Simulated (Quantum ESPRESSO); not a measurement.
# ScS (Fm-3m) in Quantum ESPRESSO: reference runs, part 2 of 2

Quantum ESPRESSO 7.5. The steps go on from the part before.

### 5 Single point, PBE, 16.54 Å³/atom

Input file pw.in:

```
&CONTROL
  calculation = 'scf'
  prefix = 'pwscf'
  outdir = './tmp'
  pseudo_dir = './pseudo'
  tprnfor = .true.
  tstress = .true.
  disk_io = 'nowf'
/
&SYSTEM
  ibrav = 0
  nat = 2
  ntyp = 2
  ecutwfc = 60
  ecutrho = 440
  nbnd = 15
  occupations = 'smearing'
  smearing = 'fd'
  degauss = 0.00367493
/
&ELECTRONS
  conv_thr = 4d-10
  electron_maxstep = 120
  mixing_beta = 0.5
/
ATOMIC_SPECIES
Sc    44.9559 Sc_ONCV_PBE-1.0.oncvpsp.upf
S     32.0600 s_pbe_v1.4.uspp.F.UPF
CELL_PARAMETERS angstrom
   0.0000000000    2.5480903152    2.5480903152
   2.5480903152    0.0000000000    2.5480903152
   2.5480903152    2.5480903152    0.0000000000
ATOMIC_POSITIONS crystal
Sc     0.5000000000    0.5000000000    0.5000000000
S      0.0000000000    0.0000000000    0.0000000000
K_POINTS automatic
9 9 9 0 0 0
```

Potentials or basis: SSSP 1.3 efficiency PBE.

Command:

```
$ OMP_NUM_THREADS=1 pw.x -in pw.in > pw.out
```

pw.out:

```text
This program is part of the open-source Quantum ESPRESSO suite
     for quantum simulation of materials; please cite
[... 9 lines left out ...]
     --------------------
     sticks:   dense  smooth     PW     G-vecs:    dense   smooth      PW
     Sum        1405     769    241                34717    14067    2421

     Using Slab Decomposition

     bravais-lattice index     =            0
     lattice parameter (alat)  =       6.8097  a.u.
     unit-cell volume          =     223.2909 (a.u.)^3
     number of atoms/cell      =            2
     number of atomic types    =            2
     number of electrons       =        17.00
     number of Kohn-Sham states=           15
     kinetic-energy cutoff     =      60.0000  Ry
     charge density cutoff     =     440.0000  Ry
     scf convergence threshold =      4.0E-10
     mixing beta               =       0.5000
     number of iterations used =            8  plain     mixing
     Exchange-correlation=  SLA  PW   PBX  PBC
                           (   1   4   3   4   0   0   0)

     celldm(1)=   6.809711  celldm(2)=   0.000000  celldm(3)=   0.000000
     celldm(4)=   0.000000  celldm(5)=   0.000000  celldm(6)=   0.000000

     crystal axes: (cart. coord. in units of alat)
               a(1) = (   0.000000   0.707107   0.707107 )
               a(2) = (   0.707107   0.000000   0.707107 )
               a(3) = (   0.707107   0.707107   0.000000 )

     reciprocal axes: (cart. coord. in units 2 pi/alat)
               b(1) = ( -0.707107  0.707107  0.707107 )
               b(2) = (  0.707107 -0.707107  0.707107 )
               b(3) = (  0.707107  0.707107 -0.707107 )

     PseudoPot. # 1 for Sc read from file:
     Sc_ONCV_PBE-1.0.oncvpsp.upf
     Pseudo is Norm-conserving, Zval = 11.0
     Generated using ONCVPSP code by D. R. Hamann
     Using radial grid of 1662 points,  6 beta functions with:
                l(1) =   0
                l(2) =   0
                l(3) =   1
                l(4) =   1
                l(5) =   2
                l(6) =   2

     PseudoPot. # 2 for S  read from file:
     s_pbe_v1.4.uspp.F.UPF
     Pseudo is Ultrasoft + core correction, Zval =  6.0
     Generated by new atomic code, or converted to UPF format
     Using radial grid of  907 points,  6 beta functions with:
                l(1) =   0
                l(2) =   0
                l(3) =   1
                l(4) =   1
                l(5) =   2
                l(6) =   2
     Q(r) pseudized with  8 coefficients,  rinner =    1.300   1.300   1.300
                                                       1.300   1.300

     atomic species   valence    mass     pseudopotential
     Sc               11.00    44.95590     Sc( 1.00)
     S                 6.00    32.06000     S ( 1.00)

     48 Sym. Ops., with inversion, found

   Cartesian axes

     site n.     atom                  positions (alat units)
         1        Sc     tau(   1) = (   0.7071068   0.7071068   0.7071068  )
         2        S      tau(   2) = (   0.0000000   0.0000000   0.0000000  )

     number of k points=    35  Fermi-Dirac smearing, width (Ry)=  0.0037
                       cart. coord. in units 2pi/alat
        k(    1) = (   0.0000000   0.0000000   0.0000000), wk =   0.0027435
        k(    2) = (   0.0785674   0.0785674  -0.0785674), wk =   0.0219479
        k(    3) = (   0.1571348   0.1571348  -0.1571348), wk =   0.0219479
        k(    4) = (   0.2357023   0.2357023  -0.2357023), wk =   0.0219479
        k(    5) = (   0.3142697   0.3142697  -0.3142697), wk =   0.0219479
        k(    6) = (   0.1571348   0.0000000  -0.0000000), wk =   0.0164609
[... 27 lines left out ...]
        k(   34) = (  -0.0000000  -0.4714045   0.6285394), wk =   0.0658436
        k(   35) = (  -0.0785674  -0.3928371   0.7071068), wk =   0.0658436

     Dense  grid:    34717 G-vectors     FFT dimensions: (  45,  45,  45)

     Smooth grid:    14067 G-vectors     FFT dimensions: (  36,  36,  36)

     Initial potential from superposition of free atoms

     starting charge      16.9973, renormalised to      17.0000
     Starting wfcs are   14 randomized atomic wfcs +    1 random wfcs

     Self-consistent Calculation

     iteration #  1     ecut=    60.00 Ry     beta= 0.50
     Davidson diagonalization with overlap
     ethr =  1.00E-02,  avg # of iterations =  4.1

     Threshold (ethr) on eigenvalues was too large:
     Diagonalizing with lowered threshold

     Davidson diagonalization with overlap
     ethr =  2.42E-04,  avg # of iterations =  3.0

     total energy              =    -116.22297974 Ry
     estimated scf accuracy    <       0.04480282 Ry

     iteration #  2     ecut=    60.00 Ry     beta= 0.50
     Davidson diagonalization with overlap
     ethr =  2.64E-04,  avg # of iterations =  2.1

     total energy              =    -116.23488144 Ry
     estimated scf accuracy    <       0.00640625 Ry

     iteration #  3     ecut=    60.00 Ry     beta= 0.50
     Davidson diagonalization with overlap
     ethr =  3.77E-05,  avg # of iterations =  2.0

     total energy              =    -116.23612524 Ry
     estimated scf accuracy    <       0.00057978 Ry

     iteration #  4     ecut=    60.00 Ry     beta= 0.50
     Davidson diagonalization with overlap
     ethr =  3.41E-06,  avg # of iterations =  4.7

     total energy              =    -116.23615205 Ry
     estimated scf accuracy    <       0.00002288 Ry

     iteration #  5     ecut=    60.00 Ry     beta= 0.50
     Davidson diagonalization with overlap
     ethr =  1.35E-07,  avg # of iterations =  2.8

     total energy              =    -116.23616089 Ry
     estimated scf accuracy    <       0.00000038 Ry

     iteration #  6     ecut=    60.00 Ry     beta= 0.50
     Davidson diagonalization with overlap
     ethr =  2.25E-09,  avg # of iterations =  4.1

     total energy              =    -116.23616124 Ry
     estimated scf accuracy    <       0.00000008 Ry

     iteration #  7     ecut=    60.00 Ry     beta= 0.50
     Davidson diagonalization with overlap
     ethr =  4.93E-10,  avg # of iterations =  2.3

     total energy              =    -116.23616126 Ry
     estimated scf accuracy    <          9.0E-09 Ry

     iteration #  8     ecut=    60.00 Ry     beta= 0.50
     Davidson diagonalization with overlap
     ethr =  5.29E-11,  avg # of iterations =  2.0

     End of self-consistent calculation

          k = 0.0000 0.0000 0.0000 (  1807 PWs)   bands (ev):

   -37.0198 -15.6222 -15.6222 -15.6222  -2.5771  10.2494  10.2494  10.2494
    12.8531  12.8531  12.8531  13.3898  13.3898  16.2710  21.9917

          k = 0.0786 0.0786-0.0786 (  1771 PWs)   bands (ev):

   -37.0173 -15.6506 -15.6246 -15.6246  -2.4270   9.3977   9.8012   9.8012
    13.0807  13.0807  13.1128  13.9998  13.9998  16.9231  21.8137

          k = 0.1571 0.1571-0.1571 (  1766 PWs)   bands (ev):

   -37.0109 -15.7215 -15.6307 -15.6307  -2.0188   7.8576   9.0419   9.0419
    13.4862  13.6146  13.6146  15.3232  15.3232  18.0005  21.2837

          k = 0.2357 0.2357-0.2357 (  1742 PWs)   bands (ev):

   -37.0037 -15.8003 -15.6376 -15.6376  -1.4859   6.4584   8.4372   8.4372
    14.0402  14.3512  14.3512  16.7487  16.7487  17.5317  20.9979

          k = 0.3143 0.3143-0.3143 (  1748 PWs)   bands (ev):

   -36.9990 -15.8508 -15.6421 -15.6421  -1.0767   5.6023   8.1161   8.1161
    14.9266  14.9899  14.9899  16.1885  17.8974  17.8974  19.6573

          k = 0.1571 0.0000-0.0000 (  1780 PWs)   bands (ev):

   -37.0164 -15.6489 -15.6307 -15.6307  -2.3839   8.9895   9.8854   9.8854
    12.5465  13.4882  13.5327  13.5327  14.3366  17.2827  21.9570

          k = 0.2357 0.0786-0.0786 (  1765 PWs)   bands (ev):

   -37.0114 -15.7006 -15.6396 -15.6352  -2.0813   7.9646   9.2082   9.3737
    12.6156  13.7626  14.0585  14.4883  15.2767  18.4506  21.4912

          k = 0.3143 0.1571-0.1571 (  1752 PWs)   bands (ev):

   -37.0045 -15.7730 -15.6472 -15.6430  -1.6164   6.8361   8.4377   8.7450
    13.1137  14.4425  14.6268  15.6280  16.5669  18.4895  20.9900

          k = 0.3928 0.2357-0.2357 (  1747 PWs)   bands (ev):

   -36.9989 -15.8295 -15.6532 -15.6499  -1.1822   5.9442   8.0136   8.2888
    13.8812  15.0694  15.2439  16.6849  16.6997  18.2536  19.7089

          k =-0.2357-0.3928 0.3928 (  1748 PWs)   bands (ev):
[... 99 lines left out ...]
          k =-0.1571-0.4714 0.6285 (  1748 PWs)   bands (ev):

   -36.9941 -15.7912 -15.7114 -15.6773  -1.2014   6.5896   7.7692   8.2883
    12.9277  15.1192  15.2615  15.6349  16.5490  18.8664  20.2082

          k =-0.0786-0.3928 0.5500 (  1745 PWs)   bands (ev):

   -36.9932 -15.7879 -15.7306 -15.6732  -1.1053   6.5835   7.4154   8.1340
    13.8694  14.5152  15.4615  15.8609  16.3134  19.1882  20.5431

          k =-0.0000-0.3143 0.4714 (  1743 PWs)   bands (ev):

   -36.9956 -15.7877 -15.7190 -15.6597  -1.1781   6.4568   7.7209   8.1423
    13.8490  14.8661  15.1601  15.3576  17.1298  19.0009  20.4646

          k =-0.0786-0.5500 0.7071 (  1740 PWs)   bands (ev):

   -36.9923 -15.7926 -15.7058 -15.6953  -1.2822   6.7554   8.3107   8.3982
    11.9236  14.7574  15.4373  15.6691  16.2239  17.7949  21.6352

          k =-0.0000-0.4714 0.6285 (  1751 PWs)   bands (ev):

   -36.9917 -15.7757 -15.7370 -15.6907  -1.1781   6.9924   7.4620   8.2177
    12.8096  15.0659  15.3260  15.6434  15.8625  18.9402  21.2479

          k =-0.0786-0.3928 0.7071 (  1758 PWs)   bands (ev):

   -36.9920 -15.7679 -15.7385 -15.6960  -1.1405   6.9783   7.5072   7.8590
    13.6606  14.4483  15.3055  15.6594  15.9568  20.2133  20.6487

     the Fermi energy is    13.1993 ev

!    total energy              =    -116.23616126 Ry
     estimated scf accuracy    <          2.8E-11 Ry
     smearing contrib. (-TS)   =      -0.00058567 Ry
     internal energy E=F+TS    =    -116.23557559 Ry

     The total energy is F=E-TS. E is the sum of the following terms:
     one-electron contribution =     -25.62990589 Ry
     hartree contribution      =      19.72515586 Ry
     xc contribution           =     -20.64925768 Ry
     ewald contribution        =     -89.68156788 Ry

     convergence has been achieved in   8 iterations

     Forces acting on atoms (cartesian axes, Ry/au):

     atom    1 type  1   force =    -0.00000000   -0.00000000    0.00000000
     atom    2 type  2   force =     0.00000000    0.00000000   -0.00000000

     Total force =     0.000000     Total SCF correction =     0.000000

     Computing stress (Cartesian axis) and pressure

          total   stress  (Ry/bohr**3)                   (kbar)     P=       82.79
   0.00056281  -0.00000000   0.00000000           82.79       -0.00        0.00
  -0.00000000   0.00056281   0.00000000           -0.00       82.79        0.00
   0.00000000   0.00000000   0.00056281            0.00        0.00       82.79

=------------------------------------------------------------------------------=
   JOB DONE.
=------------------------------------------------------------------------------=
```

It took 15 s on 1 thread of Arm Neoverse V2, shared host; peak memory 0.16 GiB.

Results:

| Property | Result |
| --- | --- |
| Free energy | -1581.4735 eV |
| Pressure | 8.3 GPa |
| Band gap on the k mesh | none (metal or under the smearing width) |

Caveat: an odd number of electrons without spin polarisation forces a metal; a magnetic or distorted state may lie lower.

### 6 Single point, PBE, 16.89 Å³/atom

pw.in: that of step 5 with these lines changed.

```diff
@@ -29,5 +29,5 @@
 CELL_PARAMETERS angstrom
-   0.0000000000    2.5480903152    2.5480903152
-   2.5480903152    0.0000000000    2.5480903152
-   2.5480903152    2.5480903152    0.0000000000
+   0.0000000000    2.5656639072    2.5656639072
+   2.5656639072    0.0000000000    2.5656639072
+   2.5656639072    2.5656639072    0.0000000000
 ATOMIC_POSITIONS crystal
```

Potentials or basis: SSSP 1.3 efficiency PBE.

Command:

```
$ OMP_NUM_THREADS=1 pw.x -in pw.in > pw.out
```

It took 15 s on 1 thread of Arm Neoverse V2, shared host; peak memory 0.16 GiB.

Results (log left out):

```
Free energy            : -1581.5034 eV
Pressure               : 5.6 GPa
Band gap on the k mesh : none (metal or under the smearing width)
```

Caveat: an odd number of electrons without spin polarisation forces a metal; a magnetic or distorted state may lie lower.

### 7 Single point, PBE, 17.23 Å³/atom

pw.in: that of step 6 with these lines changed.

```diff
@@ -29,5 +29,5 @@
 CELL_PARAMETERS angstrom
-   0.0000000000    2.5656639072    2.5656639072
-   2.5656639072    0.0000000000    2.5656639072
-   2.5656639072    2.5656639072    0.0000000000
+   0.0000000000    2.5830000000    2.5830000000
+   2.5830000000    0.0000000000    2.5830000000
+   2.5830000000    2.5830000000    0.0000000000
 ATOMIC_POSITIONS crystal
```

Command:

```
$ OMP_NUM_THREADS=1 pw.x -in pw.in > pw.out
```

Wall time 16 s (1 thread of Arm Neoverse V2, shared host); peak memory 0.17 GiB.

The run converged. Its results:

| Property | Result |
| --- | --- |
| Free energy | -1581.5224 eV |
| Pressure | 3.3 GPa |
| Band gap on the k mesh | none (metal or under the smearing width) |

Caveat: an odd number of electrons without spin polarisation forces a metal; a magnetic or distorted state may lie lower.

### 8 Single point, PBE, 17.58 Å³/atom

pw.in: that of step 7 with these lines changed.

```diff
@@ -29,5 +29,5 @@
 CELL_PARAMETERS angstrom
-   0.0000000000    2.5830000000    2.5830000000
-   2.5830000000    0.0000000000    2.5830000000
-   2.5830000000    2.5830000000    0.0000000000
+   0.0000000000    2.6001064588    2.6001064588
+   2.6001064588    0.0000000000    2.6001064588
+   2.6001064588    2.6001064588    0.0000000000
 ATOMIC_POSITIONS crystal
```

Command:

```
$ OMP_NUM_THREADS=1 pw.x -in pw.in > pw.out
```

Wall time 16 s (1 thread of Arm Neoverse V2, shared host); peak memory 0.17 GiB.

It converged, with:

* Free energy: -1581.5317 eV
* Pressure: 1.1 GPa
* Band gap on the k mesh: none (metal or under the smearing width)

Caveat: an odd number of electrons without spin polarisation forces a metal; a magnetic or distorted state may lie lower.

### 9 Single point, PBE, 17.92 Å³/atom

pw.in: that of step 8 with these lines changed.

```diff
@@ -29,5 +29,5 @@
 CELL_PARAMETERS angstrom
-   0.0000000000    2.6001064588    2.6001064588
-   2.6001064588    0.0000000000    2.6001064588
-   2.6001064588    2.6001064588    0.0000000000
+   0.0000000000    2.6169907401    2.6169907401
+   2.6169907401    0.0000000000    2.6169907401
+   2.6169907401    2.6169907401    0.0000000000
 ATOMIC_POSITIONS crystal
```

Potentials or basis: SSSP 1.3 efficiency PBE.

Command:

```
$ OMP_NUM_THREADS=1 pw.x -in pw.in > pw.out
```

Wall time 17 s (1 thread of Arm Neoverse V2, shared host); peak memory 0.17 GiB.

Results (log left out):

```
Free energy            : -1581.5322 eV
Pressure               : -0.8 GPa
Band gap on the k mesh : none (metal or under the smearing width)
```

Caveat: an odd number of electrons without spin polarisation forces a metal; a magnetic or distorted state may lie lower.

### 10 Single point, PBE, 18.27 Å³/atom

pw.in: that of step 9 with these lines changed.

```diff
@@ -29,5 +29,5 @@
 CELL_PARAMETERS angstrom
-   0.0000000000    2.6169907401    2.6169907401
-   2.6169907401    0.0000000000    2.6169907401
-   2.6169907401    2.6169907401    0.0000000000
+   0.0000000000    2.6336599203    2.6336599203
+   2.6336599203    0.0000000000    2.6336599203
+   2.6336599203    2.6336599203    0.0000000000
 ATOMIC_POSITIONS crystal
```

Command:

```
$ OMP_NUM_THREADS=1 pw.x -in pw.in > pw.out
```

Run time: 18 s. Hardware: 1 thread of Arm Neoverse V2, shared host; peak memory 0.18 GiB.

The run converged. Its results:

```yaml
Free_energy: -1581.5248 eV
Pressure: -2.6 GPa
Band_gap_on_the_k_mesh: none (metal or under the smearing width)
```

Caveat: an odd number of electrons without spin polarisation forces a metal; a magnetic or distorted state may lie lower.

### 11 Equation of state, PBE

Potentials or basis: SSSP 1.3 efficiency PBE.

No new run: the results of the series are fitted here.

Results:

| Quantity | Value |
| --- | --- |
| Equilibrium volume | 17.77 Å³/atom |
| Bulk modulus | 100 GPa |
| Pressure derivative of the bulk modulus | 4.2 |

Energy against volume, from the lowest point:
```tsv
volume (Å³/atom)	energy (meV/atom)
16.199	50.26
16.544	29.35
16.889	14.43
17.233	4.90
17.578	0.25
17.923	0.00
18.267	3.72
```

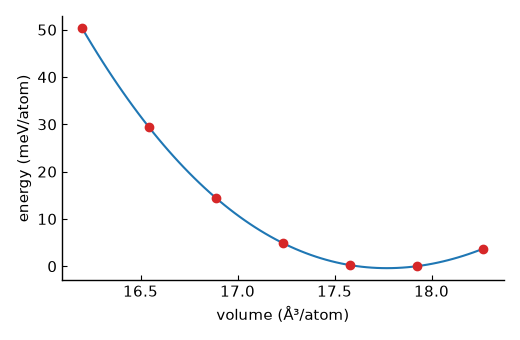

Energy against volume with the fitted curve.

PBE usually gives volumes a little too large and moduli too small. Zero-point motion and thermal expansion aren't in these numbers.

### 12 The runs side by side

```csv
task,cell,gap on the mesh (eV),pressure (GPa)
single point,as given,none,3.3
single point,"atoms moved at random, drawn with an rms of 0.05 Å",none,3.5
equation of state,as given,-,-
```

Alike in all rows: level PBE; potentials or basis SSSP 1.3 efficiency PBE; no spin polarisation; k mesh 9 × 9 × 9; cutoff (eV) 816; smearing fermi-dirac 0.05 eV.

Caveats: an odd number of electrons without spin polarisation forces a metal (some runs); a magnetic or distorted state may lie lower (some runs).

Absolute energies hang on the potentials; compare differences alone.
